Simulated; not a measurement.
# Calculations on ZrO$_{2}$

**1. Relaxation**

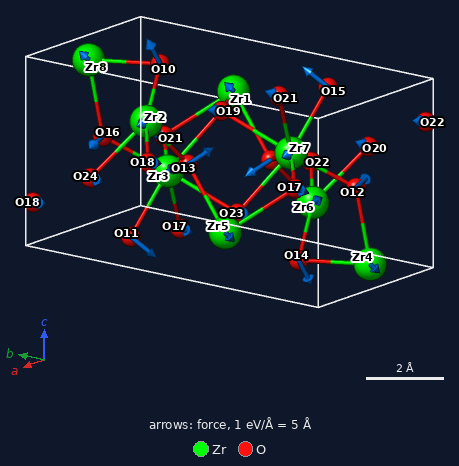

Starting geometry of solid ZrO$_{2}$ (set up in Pbca) with the computed forces as blue arrows. Style: ball-and-stick. Shown: the cell of the calculation, from a free direction.

Case: volume × 0.88, shape and atoms relaxed.

Computed with DFT PBE, scalar-relativistic, plane waves, PAW. Set-up: plane-wave cutoff 420 eV; k-point mesh 6 × 4 × 4; occupations gaussian; smearing width 0.02 eV; no spin polarisation; cell relaxed at fixed volume; force threshold 0.01 eV/Å; at most 30 steps.

Is this structure relaxed? If not, where do the atoms go?

Answer. It isn't relaxed: the largest force vector, on O atoms, is 0.18 eV/Å. The final displacements follow the starting forces only in part (cosine between the two patterns 0.70). After 3 accepted moves (5 points after the start) the energy has fallen by 3.0 meV per atom. The largest force component goes from 0.13 to 0.0074 eV/Å. Pressure: 33.82 GPa at the start and 30.85 GPa at the end. The line search rejected the trial step at point 3 of the run, counted from 0. The SCF was repeated once at an unchanged geometry on a basis and grid sized afresh for the cell, which shifted the energy by 0.1 meV per atom at most. The largest moves relative to the cell, 0.098 Å, are those of O atoms. Largest moves by element: O 0.098 Å, Zr 0.003 Å. The drawn cell changes at constant volume: a 4.876 → 4.837 Å (−0.8 %), b 9.702 → 9.716 Å (+0.1 %), c 5.130 → 5.164 Å (+0.6 %). Among the contacts that change: O–Zr 2.160 → 2.195 Å, Zr–Zr 3.398 → 3.414 Å, Zr–Zr 3.279 → 3.266 Å, O–Zr 2.068 → 2.079 Å. Bond angles that change, for instance: Zr–O–Zr 120.4° → 117.7°. The space group stays Pbca (No. 61). The run took 2.9 min on 4 threads of Intel(R) Xeon(R) Processor @ 2.70GHz, with other jobs on the host, peak memory 1.5 GiB.

**2. Relaxation**

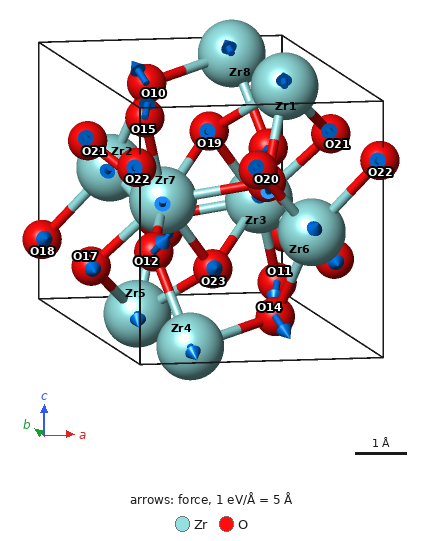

Starting geometry of crystalline ZrO$_{2}$ (set up in Pbca) with the computed forces as blue arrows. Style: ball-and-stick. Shown: the cell of the calculation, slightly off an axis.

Case: volume × 0.91, shape and atoms relaxed.

Computed with an electronic-structure code, DFT PBE, scalar-relativistic, plane waves, PAW. Settings: plane-wave cutoff 420 eV; k-point mesh 6 × 4 × 4; occupations gaussian; smearing width 0.02 eV; no spin polarisation; cell relaxed at fixed volume; force threshold 0.01 eV/Å; at most 30 steps.

> Is this structure relaxed? If not, where do the atoms go?

It isn't relaxed: the largest force vector, on O atoms, is 0.14 eV/Å. The final displacements follow the starting forces only in part (cosine between the two patterns 0.67). The largest moves relative to the cell, 0.081 Å, are those of O atoms. By element the largest moves are O 0.081 Å, Zr 0.006 Å. The drawn cell changes at constant volume: a 4.952 → 4.931 Å (−0.4 %), b 9.817 → 9.811 Å (−0.1 %), c 5.163 → 5.188 Å (+0.5 %). Near-neighbour distances that change, for instance: O–Zr 2.159 → 2.184 Å, Zr–Zr 3.335 → 3.316 Å, O–Zr 2.132 → 2.141 Å, O–Zr 2.083 → 2.091 Å. The space group stays Pbca (No. 61). After 4 accepted moves (6 points after the start) the energy has fallen by 2.0 meV per atom. The largest force component goes from 0.1 to 0.0012 eV/Å. The pressure goes from 24.18 to 22.20 GPa. The line search rejected the trial step at point 3 of the run, counted from 0. At 1 point the geometry stayed and the basis and grid were re-selected for the new cell (energy shift of less than 0.05 meV per atom at most each time).

**3. A change**

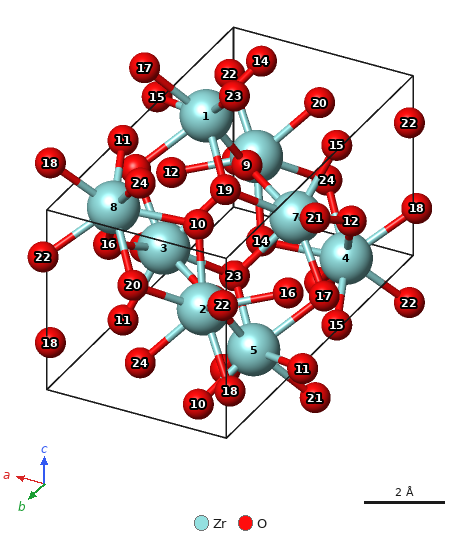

Reference structure: crystalline ZrO2 (set up in Pbca). A ball-and-stick model of the cell of the calculation, seen from a free direction.

These are results of an electronic-structure code, DFT PBE, scalar-relativistic, plane waves, PAW, not measurements. (plane-wave cutoff 420 eV; k-point mesh 6 × 4 × 4; occupations gaussian; smearing width 0.02 eV; no spin polarisation)

Now this is done to it. The volume is changed by −3.0 %. The cell's shape and the atoms are relaxed at that volume.

> What is the effect?

Energy change: +7.0 meV per atom. Pressure: 0.0 GPa before, 6.7 GPa after. The volume changes by −3.0 %, with a 5.131 → 5.071 Å (−1.2 %), b 10.147 → 10.038 Å (−1.1 %), c 5.297 → 5.255 Å (−0.8 %). The largest moves relative to the cell, 0.051 Å, are those of O atoms. By element the largest moves are O 0.051 Å, Zr 0.009 Å. Some distances before and after: O–Zr 2.226 → 2.191 Å, O–Zr 2.175 → 2.144 to 2.169 Å, O–Zr 2.061 → 2.043 Å, O–Zr 2.244 → 2.227 Å. The space group stays Pbca (No. 61).
